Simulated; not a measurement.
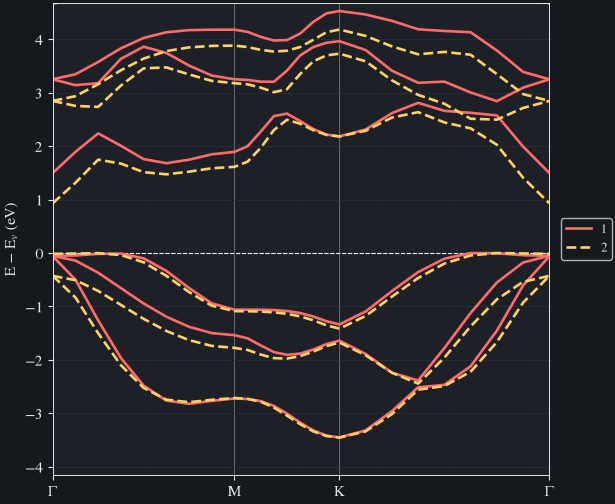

Band structures of SbAs (slab), 2 atoms in the cell, in two conditions, on a common k axis. Each is counted from its own valence-band top. Method: DFT PBE+D3(BJ), scalar-relativistic, plane waves, PAW, no spin polarisation.

Q: Which set of bands belongs to which condition: +7 % biaxial strain or +4 % biaxial strain?

A: 1: +4 % biaxial strain; 2: +7 % biaxial strain. With +4 % biaxial strain the gap along the path is 1.50 eV, nearly direct; with +7 % biaxial strain the gap along the path is 0.93 eV, nearly direct.

Spin-orbit coupling is left out, which matters for Sb.

Time and hardware: of two timed runs behind this (PBE+D3(BJ) relaxation; inputs of 2 atoms), the shorter took 43 s of wall time and the longer 49 s, on one thread (processor not recorded). The program was a development build.
